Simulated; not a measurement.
**LaAl₃Au: densities and their changes**

Space group I4mm. The cell comes from a database of computed structures, not from a measurement.

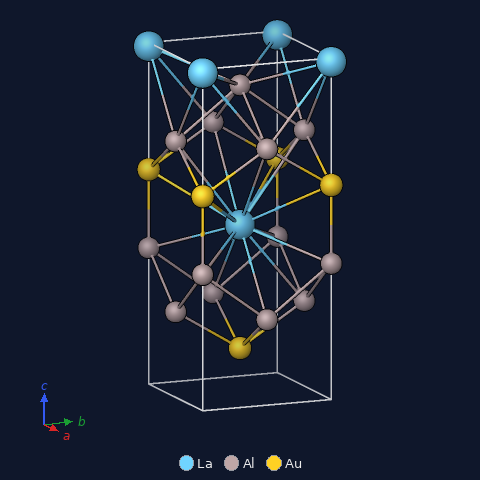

The conventional cell.

Input

```
crystal:
  lattice:
    - [0.0, -4.3629053, 0.0]
    - [4.3629053, 0.0, 0.0]
    - [-2.18145265, 2.18145265, 5.46096976]
  atoms:
    - { symbol: La, position: [0.9890819, 0.9890819, 0.9781638] }
    - { symbol: Al, position: [0.39834979, 0.39834979, 0.79669958] }
    - { symbol: Al, position: [0.25027262, 0.75027262, 0.50054524] }
    - { symbol: Al, position: [0.75027262, 0.25027262, 0.50054524] }
    - { symbol: Au, position: [0.62802207, 0.62802207, 0.25604414] }
basis:
  ecutwfc: 500
  fft_grid_basis: typed
kpoints:
  mp_grid: { grid: [8, 8, 8] }
hamiltonian:
  xc: r2scan
scf:
  occupations: { method: gaussian, width: 0.05 }
output:
  forces: true
  stress: true
  eigenvalues: true
  bader: true
  write_density: true
  volumetric_format: npy
  elf: true
```

Command:

```sh
dft run input.yaml --threads 2 --pin off --max-ram 4096MiB --backend cpu --events-out ev --progress --plain --runs-dir out
```

The picture shows the conventional cell (a = 4.36 Å, b = 4.36 Å, c = 10.92 Å, α = 90.00°, β = 90.00°, γ = 90.00°).

These are results of DFT r2SCAN, scalar-relativistic, plane waves, PAW, not measurements.

Core electrons are frozen (PAW), so the maps are meaningful between the atoms, not at the nuclei.

Part 1: Bonding charge

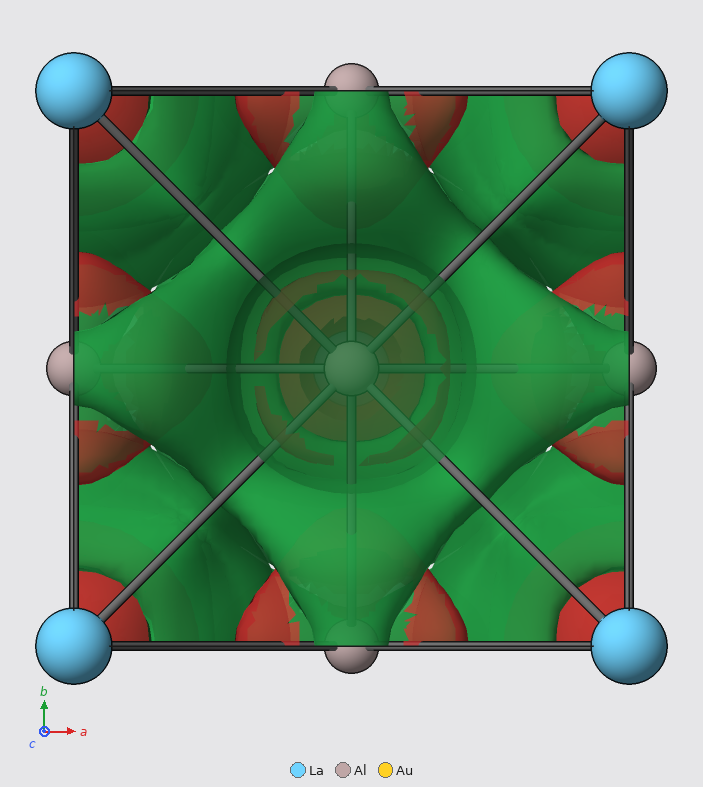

*Bonding charge density, ρ(crystal) − Σ ρ(neutral atoms): green surfaces at +0.03 and red ones at −0.03 e/Å³, in the conventional cell seen along the c axis (the regions close to the nuclei are left out). Cores are masked to 1.0 Å (La), 0.8 Å (Al) and 0.9 Å (Au).*

Question: Describe the bonding charge.

Answer: Al–Au (2.51 Å): Δρ is +0.08 e/Å³ at the midpoint, where it peaks: bond charge of a polar bond. Al–Al (2.72 Å): Δρ is +0.04 e/Å³ at the midpoint. Al–La (3.24 Å): Δρ is about zero at the midpoint. Au–La (3.44 Å): Δρ is +0.018 e/Å³ at the midpoint. Over the whole cell, outside the masked cores, the largest gain, 0.09 e/Å³, lies 1.2 Å from a gold nucleus and 1.3 Å from an aluminium one, and the largest loss lies at the edge of the masked core of Au. In all about 0.23 e an atom is rearranged against the free atoms. Bader charges: La +1.45, Al −0.05 to +0.85 and Au −3.09 e. Among metals such charges hang on how the charge between the atoms is shared out.

Part 2: States by energy

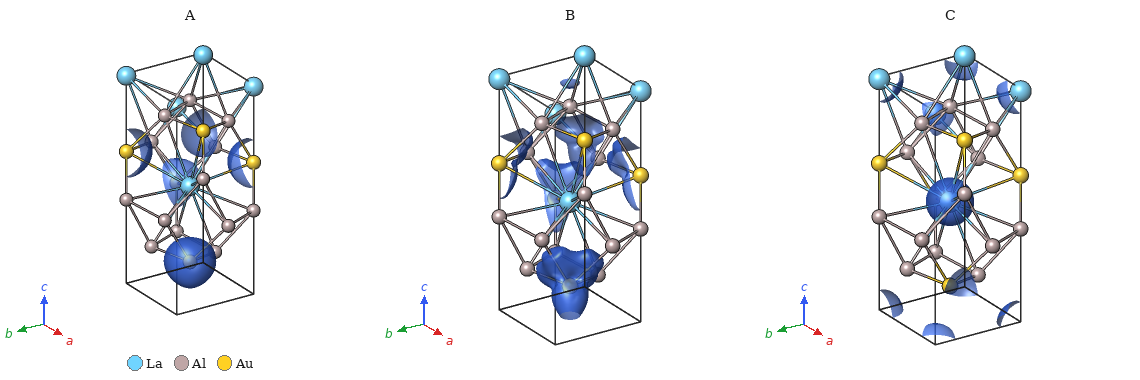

LaAl₃Au: densities of the states in three energy windows, as isosurfaces (each at a level of its own) in the conventional cell.

Question: Match the panels to the energy ranges (zero at the Fermi level): −17.28 to −16.92 eV, −9.8 to −6.5 eV and −6.5 to −3.3 eV.

Answer: Panel A: −6.5 to −3.3 eV, the middle third of the occupied valence band, mainly Au 5d (70 %) and Al 3p (15 %).
Panel B: −9.8 to −6.5 eV, the lower third of the occupied valence band, mainly Al 3s (30 %), Al 3p (25 %) and Au 5d (20 %).
Panel C: −17.28 to −16.92 eV, a separate group of bands (semicore or deep states), mainly La 5p (95 %).
The characters are Löwdin shares on a minimal set of atomic orbitals. At the bottom of an sp band the diffuse p orbitals of such a set take a share of s-like charge between the atoms, so the p share there is overstated.

Part 3: Moving an atom

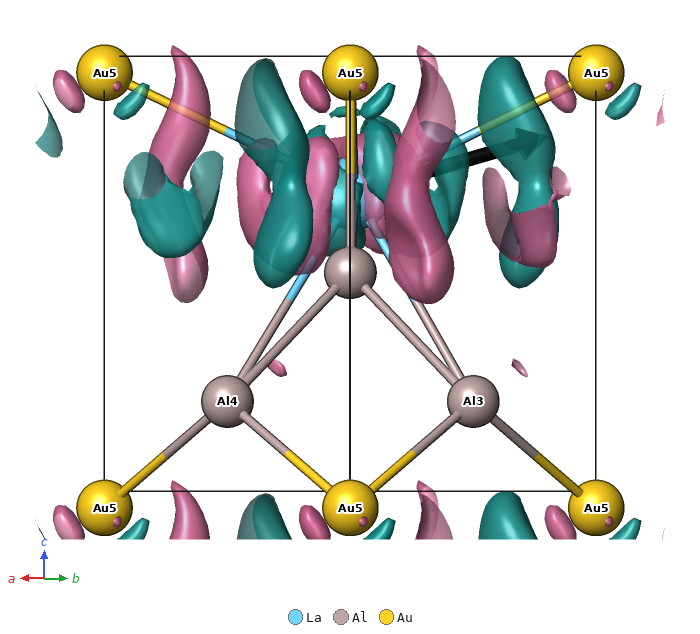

*La1 was moved by 0.05 Å roughly along [−2 1 0] in the axes of the cell drawn (arrow, not to scale). Change of the density less the rigid motion of the neutral atom's own density: teal surfaces at +0.0015 and pink ones at −0.0015 e/Å³, in the cell of the calculation (origin moved) seen along [110].*

Question: Describe the electronic response.

Answer: About 0.03 e is rearranged in the cell. Outside the cores the largest gain lies at the edge of the masked core of La, and the largest loss, 0.004 e/Å³, lies 1.2 Å from a lanthanum nucleus.

Question: What restoring force does the calculation give for this move?

Answer: The force on it changes by 0.29 eV/Å along the move, against it: a stiffness of about 5.8 eV/Å² for this sublattice shift.

Part 4: Taking out a sublattice

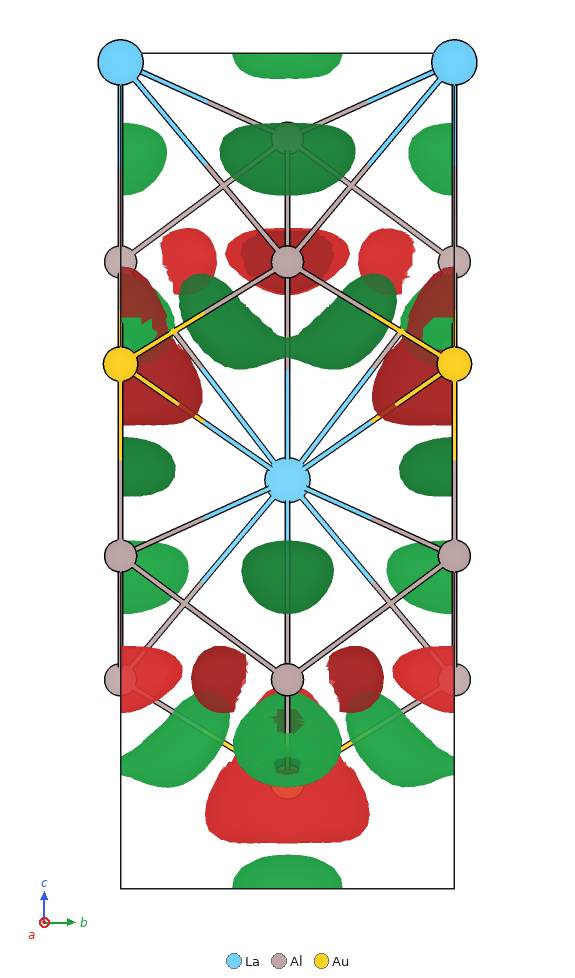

Density of the crystal less the densities of its Al sublattice and of the rest (La and Au), each computed alone with the atoms in place (the rest without spin, the Al sublattice without): green surfaces at +0.03 and red ones at −0.03 e/Å³, in the conventional cell seen along the a axis (the regions close to the nuclei are left out). Cores are masked to 1.0 Å (La), 0.8 Å (Al) and 0.9 Å (Au).

Question: How does charge move when the Al sublattice is put in?

Answer: Over the whole cell, outside the masked cores, the largest gain, 0.08 e/Å³, lies 1.2 Å from a gold nucleus and 1.3 Å from an aluminium one, and the largest loss lies at the edge of the masked core of Au.
- About 0.3 e is rearranged for each Al atom.
- By Bader's partition Al carries +0.55 e, so it gives electrons to the rest. Among metals such charges hang on how the charge between the atoms is shared out.

Question: How much energy binds the Al sublattice to the rest, with both frozen?

Answer: E(crystal) − E(Al sublattice) − E(rest) is −2.3 eV for each Al atom (negative: bound). The references are the frozen sublattices, not the elements, so this isn't a formation energy. A moment in a sublattice run without spin would make it less negative.

Run times: 46 s (base cell), 13 s (state densities), 91 s (moved atom), 17 s (the rest) and 19 s (sublattice Al), on 2 threads of Arm Neoverse V2 (shared host).
